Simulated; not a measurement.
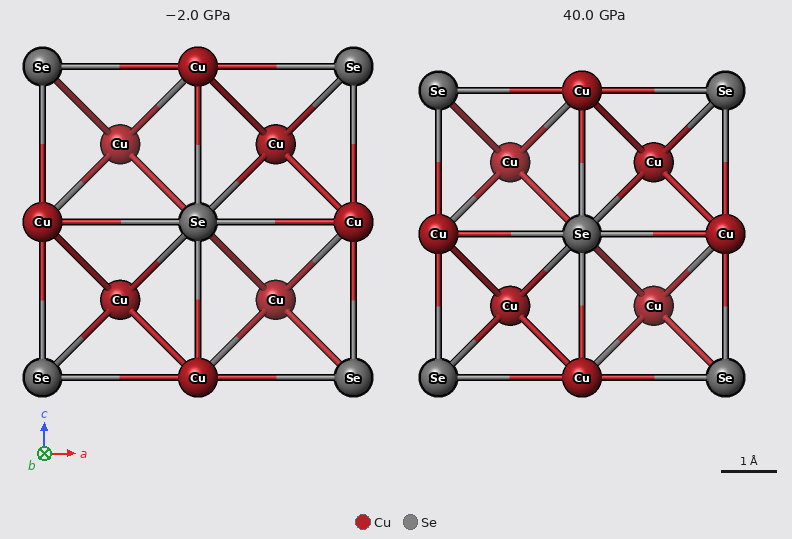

A crystal of Cu$_{2}$Se (set up in F-43m), relaxed (cell and atoms) at several target pressures. The picture shows the first and the last member. The picture is a ball-and-stick view of the conventional cell (4 times the calculation's cell), seen along the b axis. Lengths and directions refer to the drawn axes.

Computed with an electronic-structure code: DFT PBEsol, scalar-relativistic, plane waves, PAW. Settings: plane-wave cutoff 420 eV; k-point mesh 12 × 12 × 12 at −2.0 to 10.0, 14 × 14 × 14 at 20.0 and 40.0 GPa; occupations gaussian; smearing width 0.1 eV; no spin polarisation; cell and atoms relaxed; force threshold 0.008 eV/Å.

```json
{"pressure (GPa)": "−2.0", "volume (Å³/atom)": "15.664", "a (Å)": "5.728"}
{"pressure (GPa)": "0.0", "volume (Å³/atom)": "15.362", "a (Å)": "5.691"}
{"pressure (GPa)": "2.0", "volume (Å³/atom)": "15.084", "a (Å)": "5.657"}
{"pressure (GPa)": "5.0", "volume (Å³/atom)": "14.718", "a (Å)": "5.611"}
{"pressure (GPa)": "10.0", "volume (Å³/atom)": "?", "a (Å)": "?"}
{"pressure (GPa)": "20.0", "volume (Å³/atom)": "13.409", "a (Å)": "5.439"}
{"pressure (GPa)": "40.0", "volume (Å³/atom)": "12.310", "a (Å)": "5.286"}
```

Question: Fill in the missing row.

Answer: Murnaghan's form V = V₀(1 + B′P/B₀)^(−1/B′), with V₀ = 15.362 Å³ from the row at zero pressure, fits the other rows with B₀ = 107 GPa and B′ = 4.38 (largest miss 0.008 Å³). At 10.0 GPa it gives 15.362 × (1 + 4.38 × 10.0/107)^(−1/4.38) = 14.204 Å³ per atom. The calculation gives 14.208 Å³/atom (a = 5.545 Å). The estimate is 0.004 Å³/atom too low. From the first member to the last: Cu–Se 2.864 → 2.643 Å, Cu–Cu 2.480 → 2.289 Å, Cu–Se 2.480 → 2.289 Å.

The whole series:

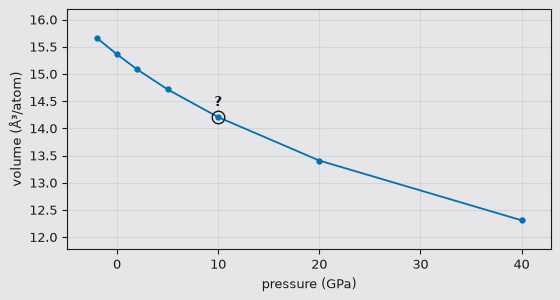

Run times: 7 of the runs behind this (inputs of 3 atoms) needed 32 to 81 s of wall time each (median 51 s), on one thread (processor not recorded). Of these: PBEsol cell relaxation, 81 s. The program was a development build.
